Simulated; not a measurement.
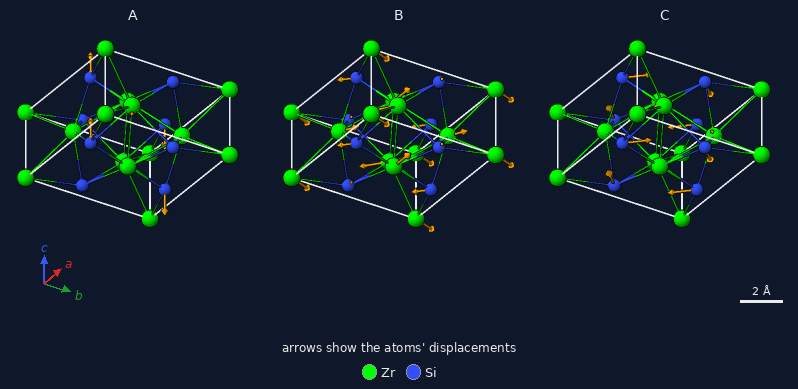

Three optical modes of solid Zr3Si2 at the zone centre, in no order (one member of each degenerate set). The orange arrows are the displacements of the atoms (eigenvector over the root of the mass), of arbitrary overall length and sign. Style: ball-and-stick. Shown: the cell of the calculation, from a free direction.

All numbers below come from an electronic-structure code, DFT PBEsol, scalar-relativistic, plane waves, PAW. Settings: plane-wave cutoff 420 eV; k-point mesh 6 × 6 × 12; occupations gaussian; smearing width 0.15 eV; no spin polarisation.

### Order them from the lowest to the highest frequency (imaginary ones first).

B (184 cm⁻¹), A (302 cm⁻¹), C (391 cm⁻¹). B, E_u: The kinetic energy is shared as Zr 95 %, Si 5 %. A, E_g: The Zr (2a) atoms stay at rest; all motion is along c; atoms of one kind move against one another, with no net shift of any sublattice; the kinetic energy is shared as Si 89 %, Zr 11 %. C, A₁g: The Zr (2a) atoms stay at rest; atoms of one kind move against one another, with no net shift of any sublattice; it stretches short Si–Si bonds (2.45 Å); the kinetic energy is shared as Si 93 %, Zr 7 %. The crystal is metallic in this run.

The PBEsol phonon run behind this took 8.8 min on 2 threads of Arm Neoverse V1, with a peak memory of 1.7 GiB. The command was `dft run input.yaml --threads 2 --pin off --max-ram 5120MiB --backend cpu --events-out ev --progress --plain --runs-dir out`. The host was shared, and the program was a development build.
